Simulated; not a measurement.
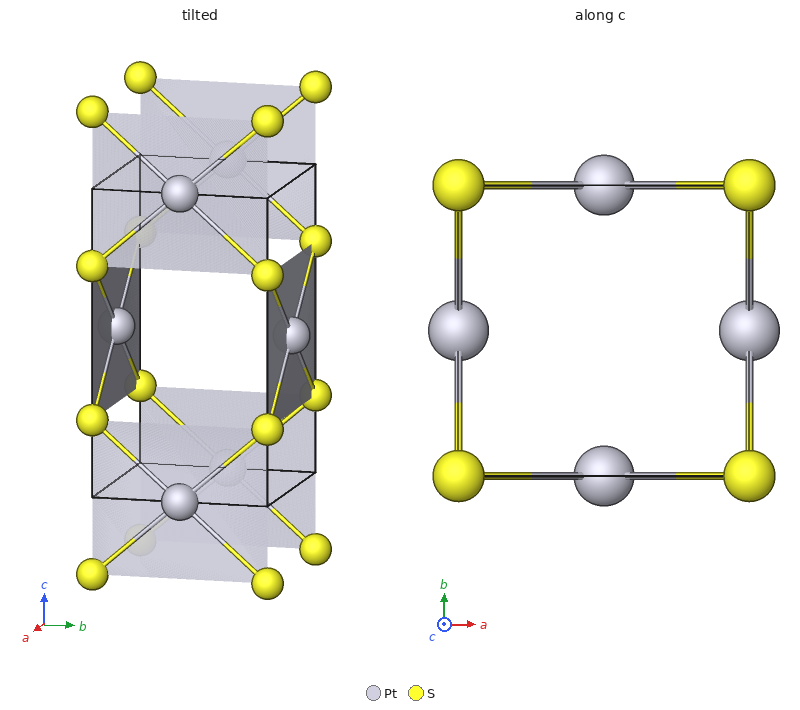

A polyhedral rendering, viewed slightly off an axis and along the c axis. The outline marks the conventional unit cell. Some atoms of the next cells are drawn as well. Cell: a = 3.53 Å, b = 3.53 Å, c = 6.11 Å, α = 90.00°, β = 90.00°, γ = 90.00°.

The structure was taken from a structure listed in the Materials Project. Earlier steps of the study may have refined or changed the cell and positions. It was the input of a calculation with the program.

> Describe the arrangement of the atoms.

The solid is PtS. Space group: P4_2/mmc (No. 131). Lattice: primitive tetragonal. One cell contains 2 Pt, 2 S, 4 atoms in all. The polyhedra are PtS4 squares; they share corners and edges. Pt bonds to four S in a distorted square planar arrangement at about 2.3 Å. Each S is bonded to four Pt in a distorted tetrahedral arrangement at about 2.3 Å. The bonds build a three-dimensional framework.

Electronic-structure method: DFT r2SCAN, scalar-relativistic, plane waves, PAW. Parameters: E_cut = 500 eV, the zone sampled with 10×10×6 points, Gaussian smearing of 0.02 eV, no spin polarisation.

> Does it come out as a metal, or with a gap?

A semiconductor at this level, with a gap of 0.74 eV, direct.

> What does a Bader analysis give?

Pt +0.31 e; S -0.31 e.

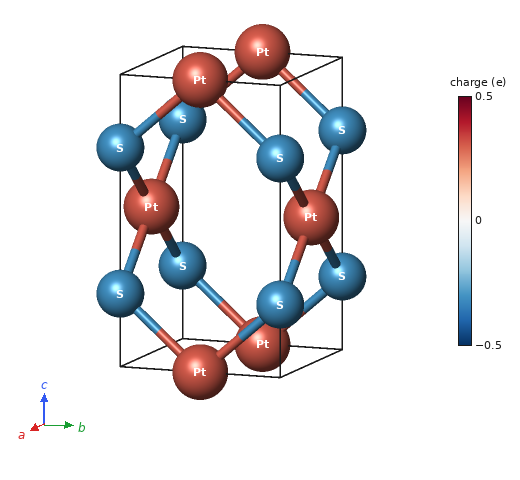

The atoms coloured by those charges. The run's cell of 4 atoms is drawn.

> Is this the relaxed geometry?

No. All forces vanish to within 0.01 eV/Å. The pressure is -2.6 GPa, so the cell would contract.

Time and hardware: a run of the r2SCAN single point behind this (4 atoms in its input) took 95 s of wall time on one thread of Arm Neoverse V2, with a peak memory of 0.67 GiB. Command: `dft run input.yaml --threads 1 --pin off --max-ram 2560MiB --backend cpu --events-out ev --progress --plain --runs-dir out`. The host was shared with other jobs. The program was a development build.
